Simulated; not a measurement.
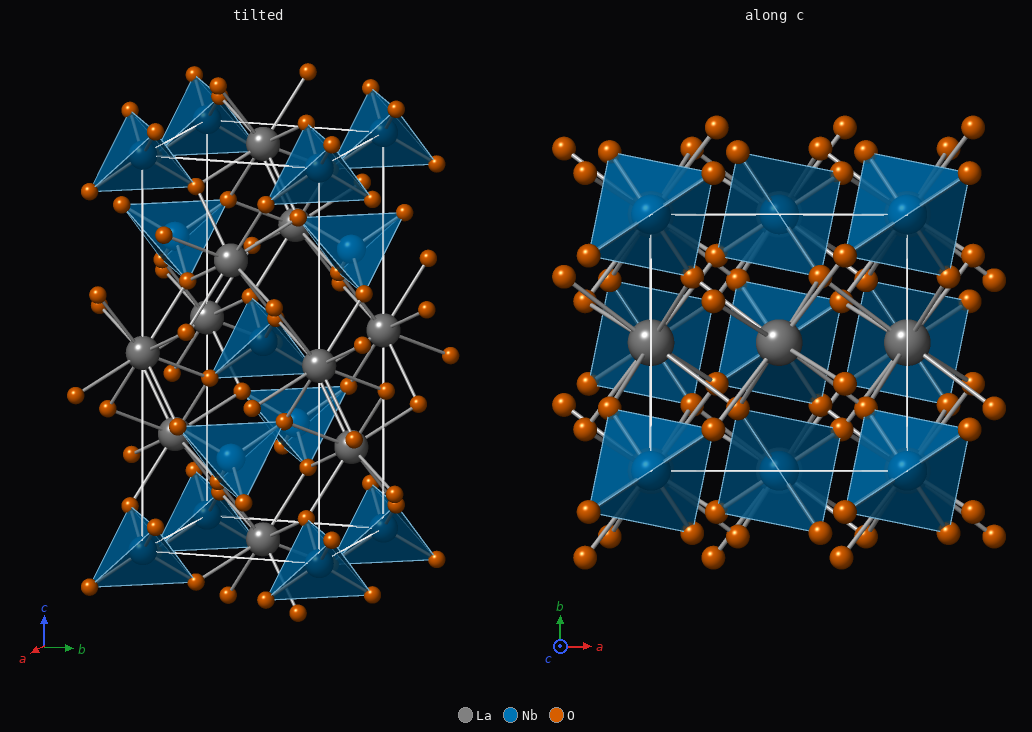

Drawn in the polyhedral manner and seen slightly off an axis and along the c axis. The box is the conventional unit cell; atoms on or close to its faces, edges and corners are drawn wherever they repeat. A few atoms beyond the faces are included.

LaNbO₄, space group I4_1/a (No. 88), a = 5.41 Å, b = 5.41 Å, c = 11.62 Å, α = 90.00°, β = 90.00°, γ = 90.00°.

Setup: DFT, HSE06, plane waves, PAW; plane waves up to 420 eV, k-points about 0.41 Å⁻¹ apart, no spin polarisation.

Question: Predict the gap.

Answer: An insulator at this level, with a gap of 5.78 eV, indirect; the smallest direct gap is 5.85 eV.

Question: What is the pressure at this volume?

Answer: The computed pressure is -2.0 GPa (stretched: it would shrink).

The initial geometry was a structure as deposited in the Crystallography Open Database. Earlier steps of the study may have refined or changed the cell and positions. It went into a calculation with the program.

Timing: the HSE06 single point behind this (12 atoms in its input) needed 5.2 min of wall time on 4 threads of Intel Xeon Platinum 8488C (Sapphire Rapids), with a peak memory of 4 GiB. The host was shared with other jobs. The program was a development build.
